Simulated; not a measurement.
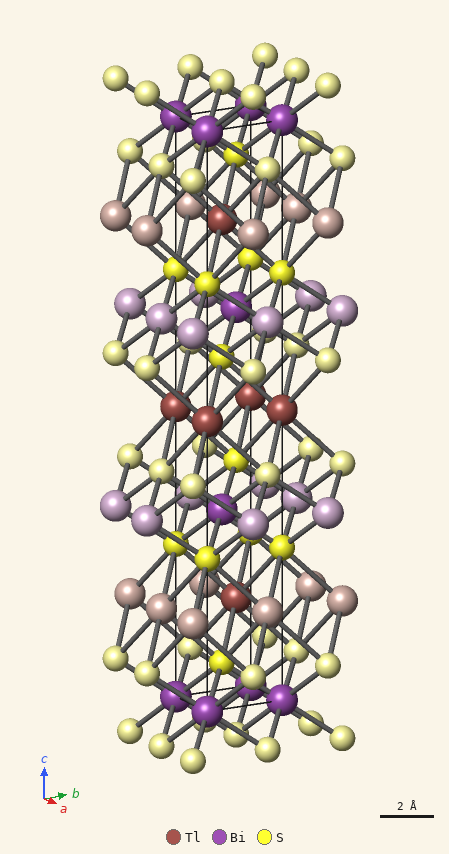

The figure gives a ball-and-stick picture of the atoms, viewed slightly off an axis. The wireframe shows the conventional unit cell. The bonded neighbours beyond the faces are included, in fainter colours.

TlBiS$_{2}$, α-NaFeO₂ type, space group R-3m (No. 166), a = 4.157 Å, b = 4.157 Å, c = 22.341 Å, α = 90.00°, β = 90.00°, γ = 120.00°. The structure was taken from a measured structure from the Crystallography Open Database. Earlier steps of the study may have refined or changed the cell and positions. It was run through an electronic-structure code as a DFT input.

This one geometry was computed with an electronic-structure code (DFT, plane waves, PAW) at four levels of theory: LDA, PBE, r2SCAN and PBE with spin-orbit coupling.

### Which level gives the highest pressure at this volume, and what does that say about its equilibrium volume?

Highest: PBE (0.0 GPa) and PBE with spin-orbit coupling (0.1 GPa), which points to the largest equilibrium volume. Lowest, with the smallest volume: LDA (-4.2 GPa). Levels within 0.5 GPa of each other can't be told apart.

### How does the band gap change with the level of theory?

PBE with spin-orbit coupling: a gap of 0.06 eV, direct; LDA: a gap of 0.37 eV, direct; PBE: a gap of 0.50 eV, direct; r2SCAN: a gap of 0.74 eV, direct.

### Collect the results in a table.

| level | cutoff (eV) | k-mesh of the run's cell | gap (eV) | pressure (GPa) |
| --- | --- | --- | --- | --- |
| LDA | 420 | 12×12×12 | 0.37 | -4.2 |
| PBE | 420 | 12×12×12 | 0.50 | 0.0 |
| r2SCAN | 500 | 12×12×12 | 0.74 | -1.1 |
| PBE with spin-orbit coupling | 420 | 12×12×12 | 0.06 | 0.1 |

Gaps are taken on the k-mesh, the band path or extra points of each run.

Wall-clock times with 4 atoms in the input: PBE single point, 63 s; LDA single point, 69 s; r2SCAN single point, 2.2 min; PBE single point with spin-orbit coupling, 2.3 min. They ran on one thread of Intel Xeon 6975P-C (Granite Rapids). Launch command: `dft run input.yaml --threads 1 --pin off --max-ram 2560MiB --backend cpu --events-out ev --progress --plain --runs-dir out`. Each time covers all that its run computed. The hosts were shared with other jobs. The program was a development build.
